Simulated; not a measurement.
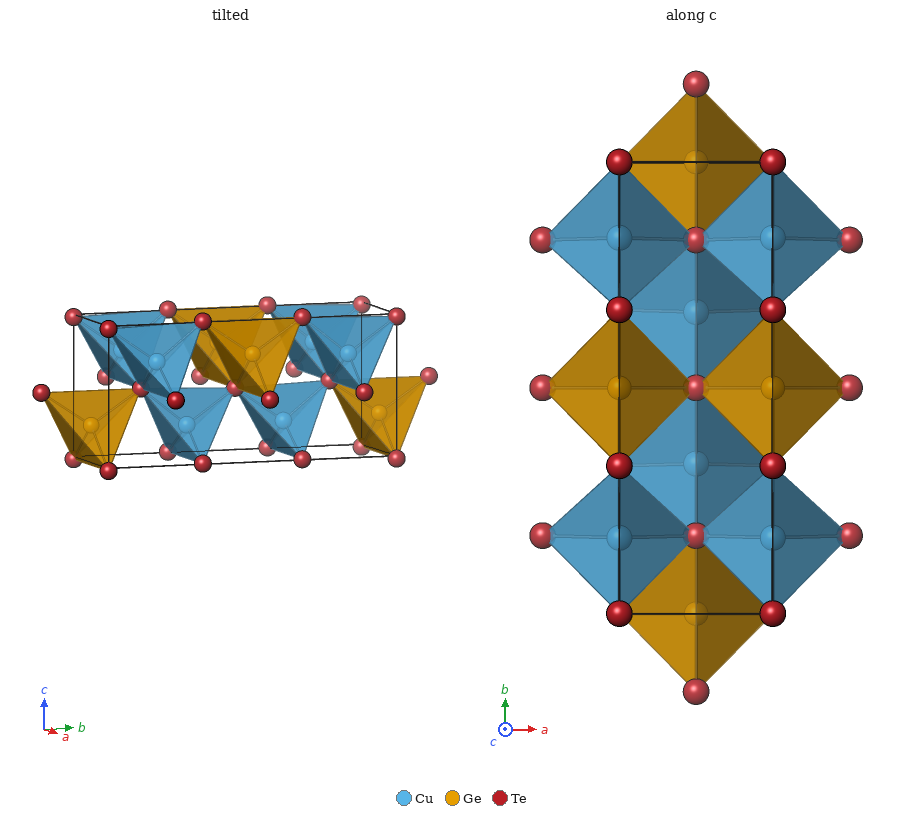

A polyhedral rendering, viewed slightly off an axis and along the c axis. The parallelepiped is the conventional unit cell. A few atoms beyond the faces are included.

Cu2GeTe3, space group Imm2 (No. 44), a = 4.297 Å, b = 12.645 Å, c = 5.917 Å, α = 90.00°, β = 90.00°, γ = 90.00°. The model was built from a structure listed in the Materials Project. Earlier steps of the study may have refined or changed the cell and positions. The program was used for an electronic-structure calculation on it.

This one geometry was computed with an electronic-structure code (DFT, plane waves, PAW) at three levels of theory: PBE, PBE with spin-orbit coupling and PBEsol.

Which level gives the highest pressure at this volume, and what does that say about its equilibrium volume?

Highest: PBE (1.7 GPa) and PBE with spin-orbit coupling (1.9 GPa), which points to the largest equilibrium volume. Lowest, with the smallest volume: PBEsol (-1.2 GPa). Levels within 0.5 GPa of each other can't be told apart.

How does the band gap change with the level of theory?

All levels give a metal.

Collect the results in a table.

| level | cutoff (eV) | k-mesh of the run's cell | gap (eV) | pressure (GPa) |
| --- | --- | --- | --- | --- |
| PBE | 420 | 8×8×8 | metal | 1.7 |
| PBE with spin-orbit coupling | 420 | 8×8×8 | metal | 1.9 |
| PBEsol | 420 | 8×8×8 | metal | -1.2 |

Gaps are taken on the k-mesh, the band path or extra points of each run.

Wall time of the runs with 6 atoms in the input: PBEsol single point, 11 s on 8 threads of Arm Neoverse V2; PBE single point, 13 s on 8 threads of Arm Neoverse V1; PBE single point with spin-orbit coupling, 8.5 min on 8 threads of Arm Neoverse V1. Each time covers all that its run computed. The hosts were shared, and the program was a development build.
